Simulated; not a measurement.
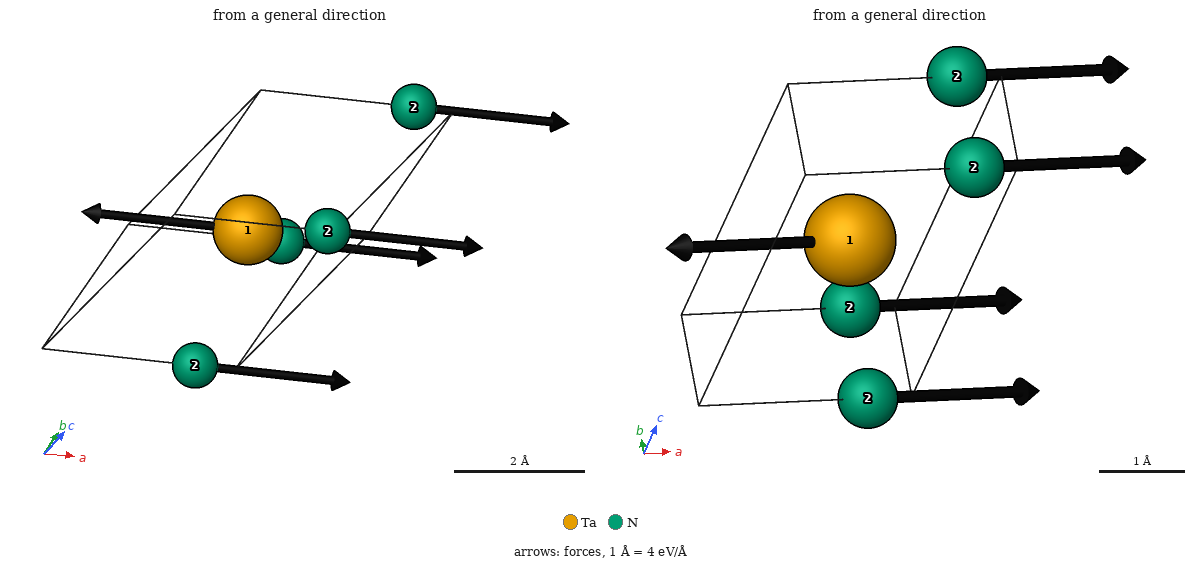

Crystal structure, spheres-only style, seen from two general directions. The frame is the simulation cell; atoms at its boundary are shown with their periodic copies. The arrows are the computed forces on the atoms.

System: TaN. All computed values are from the program, DFT PBE, scalar-relativistic, plane waves, PAW. Settings: plane-wave cutoff 420 eV, the zone sampled with 18×18×18 points, Gaussian smearing of 0.02 eV, no spin polarisation.

**Could this be the end point of a relaxation?**

No. The atoms still feel forces of up to about 8.6 eV/Å, far above a usual threshold of 0.01 to 0.03 eV/Å.

**Name the atom under the greatest force.**

Ta1 and N2, about 8.6 eV/Å.

The model was built from a structure as deposited in the Crystallography Open Database. The cell was then strained or its atoms displaced on purpose. It went into a calculation with the program.

Time and hardware: the PBE single point behind this (2 atoms in its input) took 52 s of wall time on one thread of Intel Xeon at 2.5 GHz (Skylake/Cascade Lake), with a peak memory of 0.58 GiB. The host was shared with other jobs. The program was a development build.
